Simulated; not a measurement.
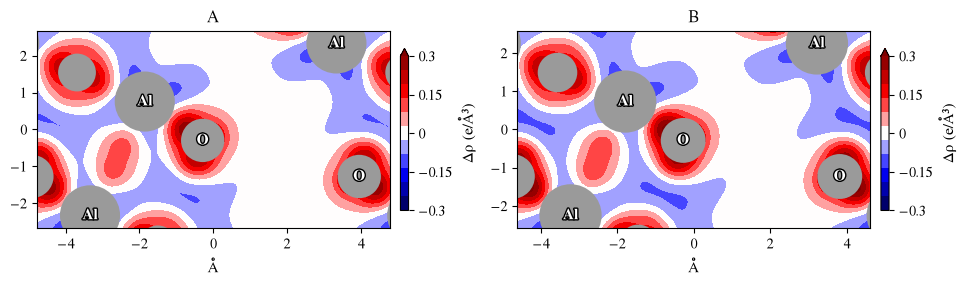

Al₂O₃: deformation density on the (010) plane of the conventional cell at two volumes, with the same fractional coordinates and one colour scale. Grey discs cover the cores. Panel B has 90 % of the volume of panel A.

Space group C2/c. This isn't the usual form at ambient conditions. The cell comes from a database of computed structures, not from a measurement.

All numbers below come from DFT PBE, scalar-relativistic, plane waves, PAW.

### What changes between the database cell and the scaled one?

The pressure is 1 GPa in A and 22 GPa in B.
- Bader charges in A: Al +2.54 and O −1.69 e; in B: Al +2.55 and O −1.70 e.
- The rearranged charge is 0.30 e an atom in A and 0.31 e in B.
- The scaled cell isn't relaxed: forces reach 1.1 eV/Å.

Run times: 93 s (base cell) and 94 s (scaled cell), on 2 threads of Intel(R) Xeon(R) Platinum 8259CL CPU @ 2.50GHz (Skylake/Cascade Lake) (shared host).
